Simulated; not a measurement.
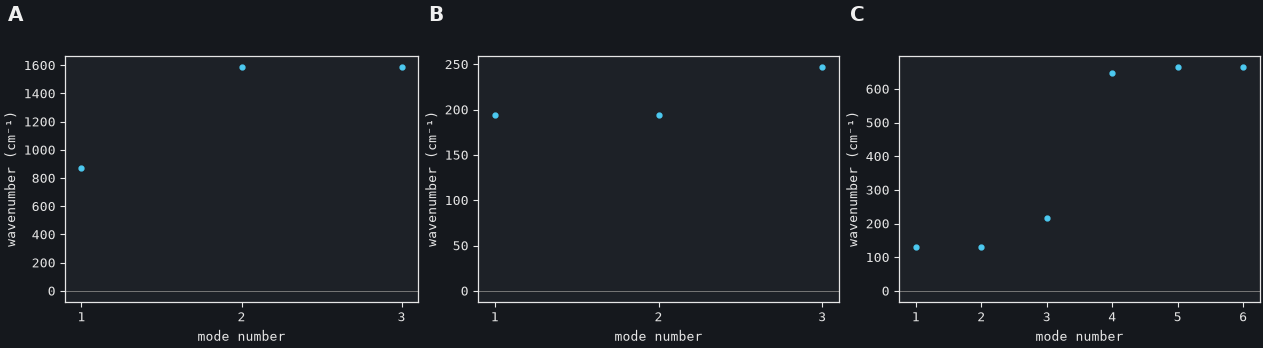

Each panel shows the zone-centre optical phonon frequencies (the three acoustic modes are left out) for one of these solids: C, R-3m (No. 166), 9.3 Å³/atom; Ru, P6_3/mmc (No. 194), 13.6 Å³/atom; Ta₂C, P-3m1 (No. 164), 13.6 Å³/atom.

How it was computed, with an electronic-structure code: harmonic phonon frequencies at the zone centre with atoms at rest in the given cell, without the long-range term of polar modes, the three translations left out, imaginary frequencies are negative; plane waves with PAW datasets, Γ-centred k mesh. Level: PBEsol, no spin polarisation.

Match the panels to the solids.

Answer. A is C (modes from 871.8 to 1588.8 cm⁻¹); B is Ru (modes from 193.8 to 247.2 cm⁻¹); C is Ta₂C (modes from 129.1 to 665.7 cm⁻¹).

For C, limits of the calculation: a crossing between the sampled k points may be missed; response not fully shown to be converged on the k mesh.

For Ru, limits of the calculation: metal sensitive to the k mesh.

For Ta₂C, limits of the calculation: metal sensitive to the k mesh.

Timing: 3 timed runs behind this (PBEsol phonon) took 28 s to 2.9 min of wall time each, on one thread of AMD EPYC 9R45 (Zen 5) or Intel Xeon Platinum 8488C (Sapphire Rapids). The hosts were shared, so the times are rough. The program was a development build.
